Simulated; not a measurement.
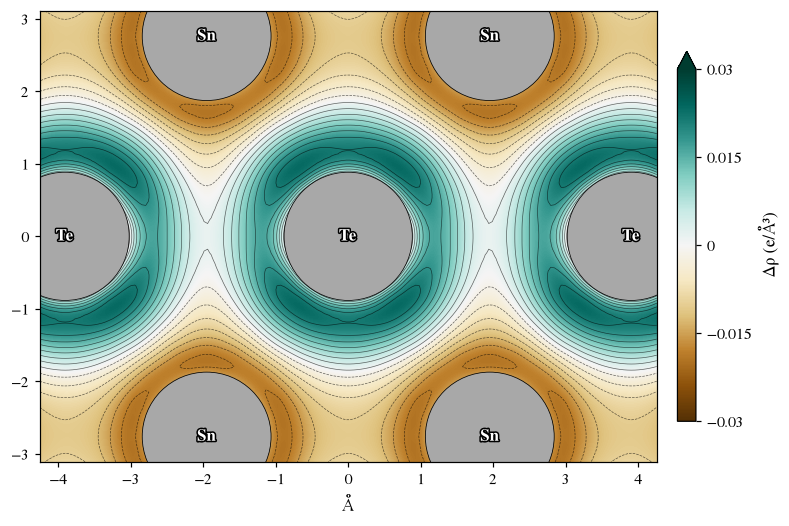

SnTe. Difference of the valence pseudo-densities of two functionals at the same geometry, on the (110) plane of the calculation cell: HF less HSE03.

Space group Pm-3m; a cell that goes back to a database of computed crystals (as listed there, or changed since), not necessarily the ambient phase.

Both computed with an electronic-structure code (plane waves, PAW), on the same k-point mesh. Grey discs cover the atomic cores.

```
Te Sn
1.0
     3.90470    0.00000    0.00000
     0.00000    3.90470    0.00000
     0.00000    0.00000    3.90470
Te Sn
1 1
Direct
  0.50000 0.50000 0.50000
  0.00000 0.00000 0.00000
```

**What does the difference map show?**

Against HSE03, HF gives more density around Te (+0.017 e/Å³ on average at 1.0 Å from the nucleus), less density around Sn (−0.019 e/Å³ on average at 1.0 Å from the nucleus) and a change of +0.006 e/Å³ at the midpoint of Sn–Te.

Time and hardware: of two timed runs behind this (inputs of 2 atoms), the shorter took 20 s of wall time and the longer 95 s, on 2 threads of AMD EPYC 7R13 (Zen 3) or Arm Neoverse V1, plus one NVIDIA H100 GPU for one of the runs. The hosts were shared, and the program was a development build.
